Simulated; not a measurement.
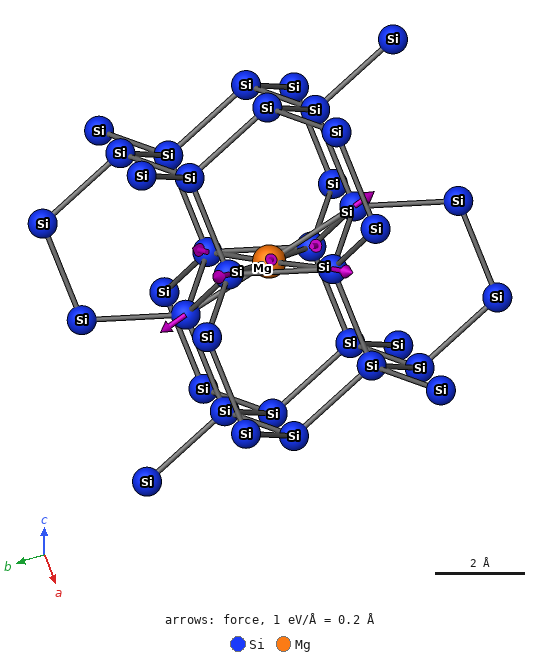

Starting geometry of a defect cell of composition MgSi$_{32}$ (cell charge +2) with the computed forces as purple arrows. A ball-and-stick model of the atoms within 5.8 Å of the atom that moves most (axes of the conventional cell (2 times the calculation's cell) (origin shifted)), seen from a free direction. Lengths and directions refer to the drawn axes.

Case: Mg interstitial, charge +2, atoms relaxed.

Theory: DFT PBE, scalar-relativistic, plane waves, PAW. (plane-wave cutoff 420 eV; k-point mesh 2 × 2 × 2; occupations gaussian; smearing width 0.02 eV; mesh shifted by (0.5, 0.5, 0.5); no spin polarisation; atoms relaxed in a fixed cell; force threshold 0.02 eV/Å; at most 60 steps)

Q: What follows when this structure is relaxed?

A: It isn't relaxed: the largest force vector, on a Si atom, is 4.01 eV/Å. The final displacements have little in common with the starting forces (cosine between the two patterns 0.09). The atom that moves furthest is the Mg atom (1.54 Å along +a). By element the largest moves are Mg 1.54 Å, Si 0.13 Å. The cell doesn't change. Among the contacts that change: Mg–Si 4.234 → 2.990 Å, Mg–Si 4.181 → 2.990 Å, Mg–Si 3.601 → 2.624 Å, Mg–Si 3.542 → 2.625 Å. New near contacts form: Mg–Si (4.18 → 2.99 Å), Mg–Si (4.23 → 2.99 Å). Among the angles between lasting bonds that change: Si–Mg–Si 179.3° → 110.8°, Si–Mg–Si 177.0° → 110.4°, Si–Si–Mg 100.3° → 62.2°. After 11 accepted moves (12 points after the start) the energy has fallen by 3.381 eV per cell of the calculation. Largest force component: 3.9 eV/Å at the start, 0.0074 eV/Å at the end. 1 step only repeated the SCF at the same geometry. The run took 2.9 min on 4 threads of Arm Neoverse V1, on a shared host, peak memory 1.5 GiB.

Limits of the set-up: the cell is charged, on a uniform background, and energies carry no finite-size correction.
